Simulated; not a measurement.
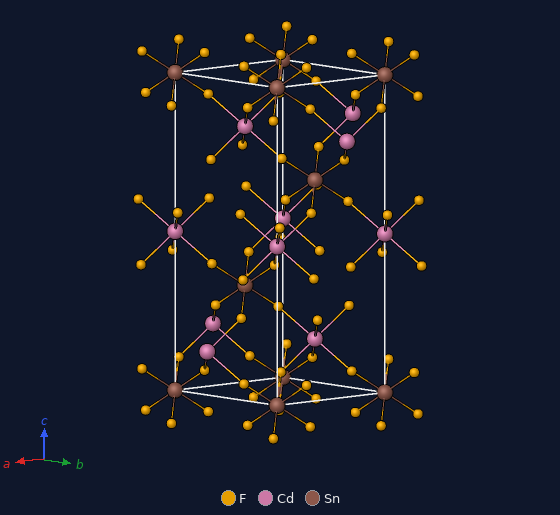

CdSnF6 (space group R-3, No. 148): the end point of a relaxation with the program, DFT, PAW plane waves, r2scan.

Bonds are taken as Cd–F below 2.5 Å and F–Sn below 2.2 Å; no other contact counts. Atoms with one bond or none are removed and atoms with two bonds are replaced by edges, until no such atom is left.

> What kind of net remains, and which atoms are its nodes?

A uninodal 6-connected, three-periodic net: Cd and Sn are 6-connected nodes. F becomes part of the edges.

> Does the net have a name?

It is the pcu net, known from NaCl, ReO3 and the B-X framework of perovskite.

> Is the net interpenetrated?

It is a single net, without interpenetration.

> Give the point symbol of each node (shortest cycle at each angle).

Cd and Sn: 4¹²·6³.

> Give the first eight terms of the coordination sequence (nodes one, two, three … edges away).

Cd and Sn: 6, 18, 38, 66, 102, 146, 198, 258.

The simplified net, drawn on the atoms' positions. Nodes are coloured by element. Short stubs are edges that leave the cut-out.

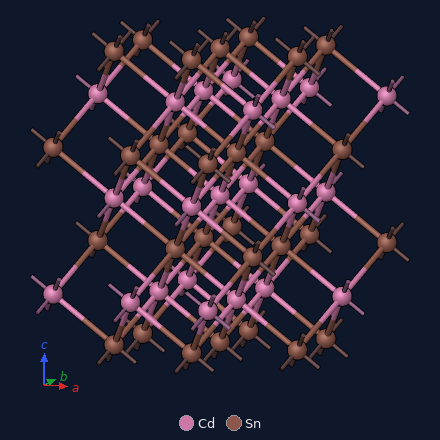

Run time: the run behind this (8 atoms in its input) took 1.7 min (wall time) on 2 threads (processor not recorded). The command was `dft run input.yaml --threads 2 --pin off --max-ram 2560MiB --backend cpu --events-out ev --progress --plain --runs-dir out`. The program was a development build.
